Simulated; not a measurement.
## Run report: MoSe₂, single-point calculation (part 2 of 2)

The same run, continued: MoSe₂ (slab, 6 atoms in the cell); DFT LDA, scalar-relativistic, plane waves, PAW, no spin polarisation; cutoff 420 eV, 9×9×1 k-mesh, Gaussian smearing of 0.05 eV. The structure derives from an entry of the Crystallography Open Database. It belongs to a series of runs on one base structure; here: functional: lda.

Geometry of the input (Å; fractional positions):
```
3.2721  0.0000  0.0000
-1.6360  2.8337  0.0000
0.0000  0.0000  24.8910
Se 0.3333  0.6667  0.3013
Mo 0.0000  0.0000  0.3681
Se 0.3333  0.6667  0.4349
Se 0.0000  0.0000  0.5651
Mo 0.6667  0.3333  0.6319
Se 0.0000  0.0000  0.6987
```

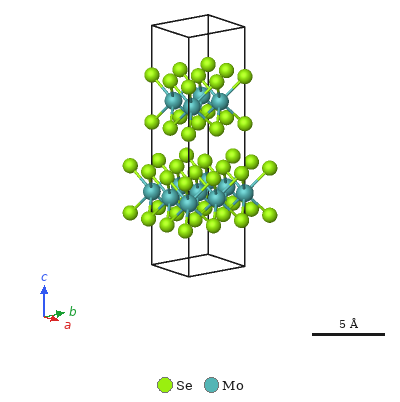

Fig. 1: The structure (ball-and-stick view of the 2 × 2 repeat of the cell, with the vacuum cut short, seen slightly off an axis; bonded neighbours outside the cell are drawn too).

Output, continued
```
  k-point 0: bands = ["-57.1457", "-57.1012", "-44.0270", "-44.0270", "-44.0166", "-44.0166", "-43.9918", "-43.9918", "-43.9837", "-43.9837", "-43.9777", "-43.9769", "-43.9769", "-43.9683", "-43.9683", "-43.9610", "-43.9474", "-43.9474", "-43.9328", "-43.9287", "-43.9287", "-43.9128", "-31.3840", "-31.3388", "-31.1629", "-31.1629", "-31.1188", "-31.1188", "-10.9392", "-10.8077", "-9.9220", "-9.7388", "-2.3131", "-1.7943", "1.0285", "1.3476", "1.3476", "1.3922", "1.3922", "2.1179", "2.3662", "2.3662", "2.4127", "2.4127", "3.0102", "3.6696", "6.4349", "6.4349", "6.5045", "6.5045", "6.6929", "6.6929", "6.7676", "6.7676", "8.4133", "8.5677"]
  k-point 1: bands = ["-57.1427", "-57.0982", "-44.0269", "-44.0264", "-44.0166", "-44.0160", "-43.9920", "-43.9919", "-43.9837", "-43.9832", "-43.9774", "-43.9770", "-43.9770", "-43.9683", "-43.9678", "-43.9607", "-43.9476", "-43.9475", "-43.9325", "-43.9289", "-43.9288", "-43.9126", "-31.3765", "-31.3313", "-31.1970", "-31.1706", "-31.1529", "-31.1265", "-10.7652", "-10.6351", "-9.8234", "-9.6483", "-2.1040", "-1.5865", "0.7473", "0.9154", "0.9620", "1.4382", "1.5228", "1.5682", "2.0911", "2.1399", "2.4109", "2.7161", "3.0095", "3.5081", "5.9897", "6.0216", "6.0652", "6.2148", "6.4081", "6.5169", "6.6893", "6.7720", "8.7514", "8.8845"]
  k-point 2: bands = ["-57.1350", "-57.0905", "-44.0269", "-44.0250", "-44.0165", "-44.0146", "-43.9924", "-43.9921", "-43.9837", "-43.9818", "-43.9775", "-43.9771", "-43.9767", "-43.9682", "-43.9664", "-43.9600", "-43.9480", "-43.9476", "-43.9318", "-43.9293", "-43.9289", "-43.9119", "-31.3575", "-31.3123", "-31.2824", "-31.2384", "-31.1901", "-31.1460", "-10.2853", "-10.1616", "-9.5523", "-9.4013", "-1.6183", "-1.1391", "-0.0128", "0.0323", "0.1431", "0.4899", "1.5246", "1.5781", "1.9822", "2.0331", "2.0857", "2.4764", "2.7503", "2.9048", "5.2233", "5.5785", "5.9011", "5.9184", "6.0175", "6.2847", "7.1194", "7.2491", "9.4013", "9.5261"]
  k-point 11: bands = ["-57.1164", "-57.0719", "-44.0244", "-44.0240", "-44.0140", "-44.0137", "-43.9933", "-43.9926", "-43.9812", "-43.9808", "-43.9784", "-43.9776", "-43.9752", "-43.9657", "-43.9654", "-43.9584", "-43.9489", "-43.9481", "-43.9302", "-43.9302", "-43.9294", "-43.9103", "-31.3791", "-31.3427", "-31.3350", "-31.3117", "-31.2987", "-31.2665", "-8.7592", "-8.7159", "-8.6955", "-8.6492", "-1.6836", "-1.6435", "-1.1582", "-1.0964", "-0.5754", "-0.5707", "0.0524", "0.0986", "0.5127", "0.5243", "1.3144", "1.4052", "3.4831", "3.5347", "5.0534", "5.0951", "6.0190", "6.0193", "6.6953", "6.7455", "8.0137", "8.0215", "9.6981", "10.2920"]
```

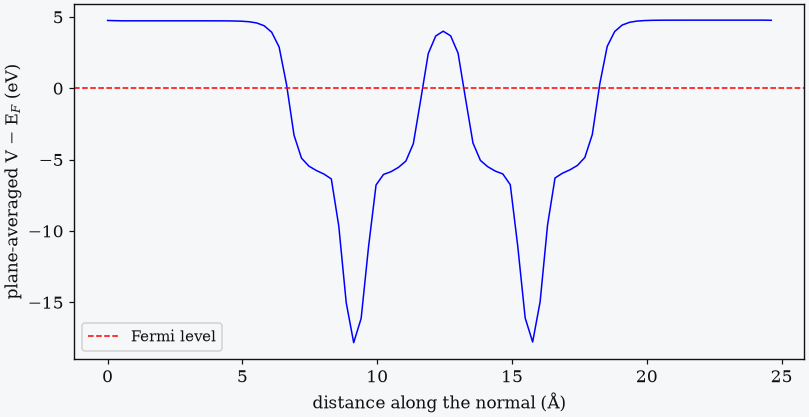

Fig. 2: Plane average of the electrostatic potential energy of an electron across the cell, from the Fermi level. The vacuum level lies 4.77 eV above the Fermi level on the upper side and 4.72 eV on the lower.

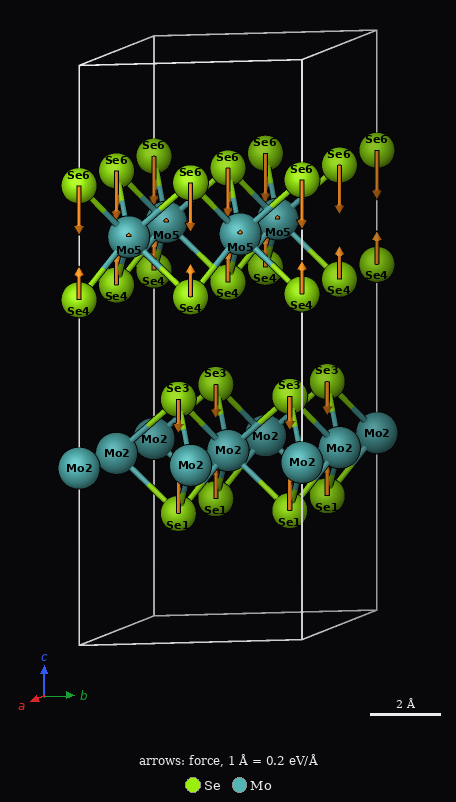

Fig. 3: Forces on the atoms as orange arrows (ball-and-stick view of the 2 × 2 repeat of the cell, with the vacuum cut short, seen slightly off an axis; atoms are numbered from 1 in the order of the input); the smallest are left out. The largest act on Se1, Se6 (0.29 eV/Å); Se3, Se4 (0.20 eV/Å). The geometry is not a stationary point of this energy.

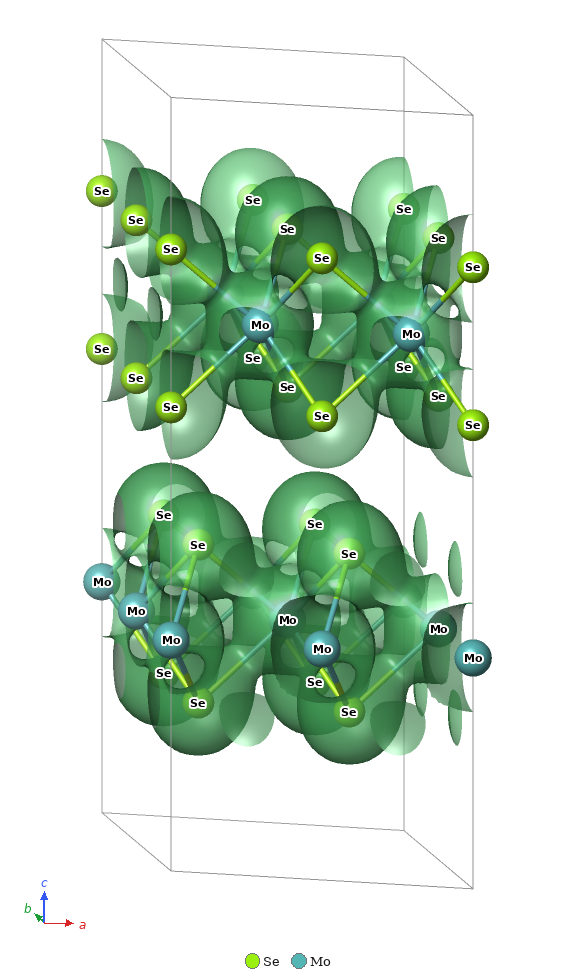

Fig. 4: Isosurface of the valence pseudo-density at 0.4 e/Å³ (green), seen slightly off an axis. Sticks mark near contacts. At this value the density is joined into sheets; it holds about 85 % of the electrons treated as valence (semicore included). On the grid the lowest density along these lines, outside the cores, is 0.54 e/Å³ (Mo–Se, 2.52 Å). The fields are those of the smooth PAW valence density.

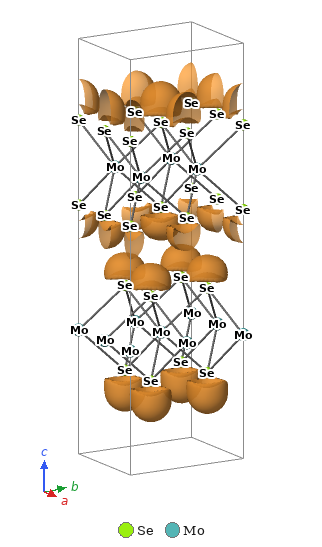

Fig. 5: Isosurface of the electron localisation function at 0.8 (orange), seen slightly off an axis. Only the valence region is drawn (cores and ρ < 0.01 e/Å³ removed). Sticks mark near contacts. Counts are for one cell; the picture repeats the cell along the surface.  Values along some short contacts: Mo–Se (2.52 Å): the ELF is about 0.50 at the midpoint.

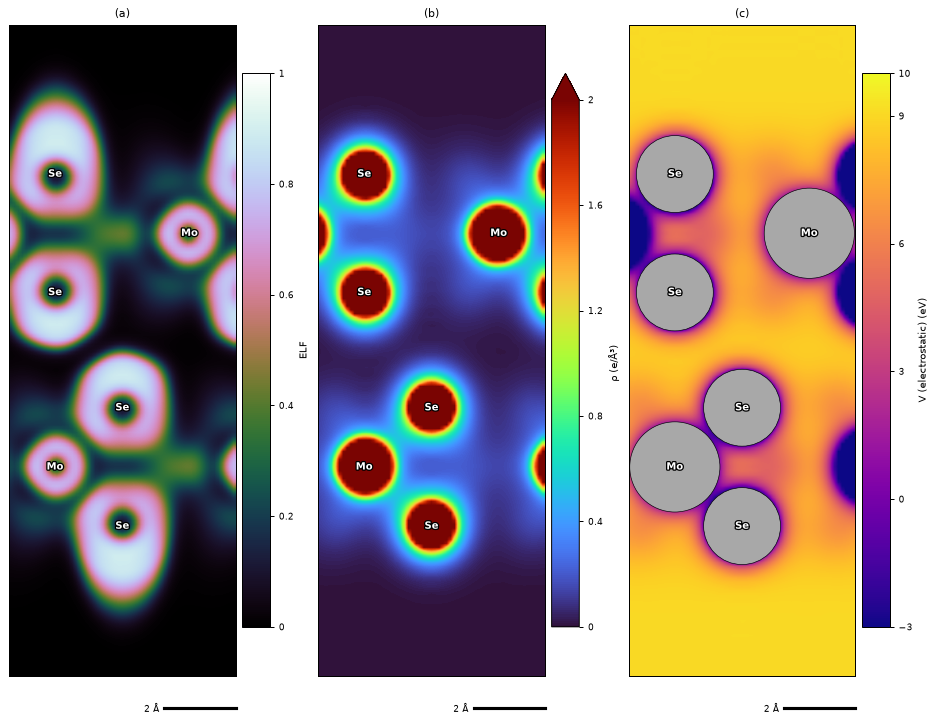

Fig. 6: (a) electron localisation function; (b) valence electron density; (c) electrostatic potential (local pseudopotential plus Hartree) felt by an electron on the (110) plane of the calculation cell, a cut from vacuum to vacuum. Grey discs, where drawn, cover atomic cores. Atoms in the plane: Se and Mo. Mo–Se (2.52 Å): ρ is about 0.54 e/Å³ halfway; the ELF is about 0.50 at the midpoint. The density dies away to nearly zero in the vacuum. The strong features right at Mo lie inside the PAW spheres (semicore, d or f shells) and say nothing about bonding.

Time and hardware: a run of the LDA single point behind this (6 atoms in its input) took 16 s (wall time) on one thread of Arm Neoverse V2, with a peak memory of 0.43 GiB. Command: `dft run input.yaml --threads 1 --pin off --max-ram 2560MiB --backend cpu --events-out ev --progress --plain --runs-dir out`. The host was shared, and the program was a development build.
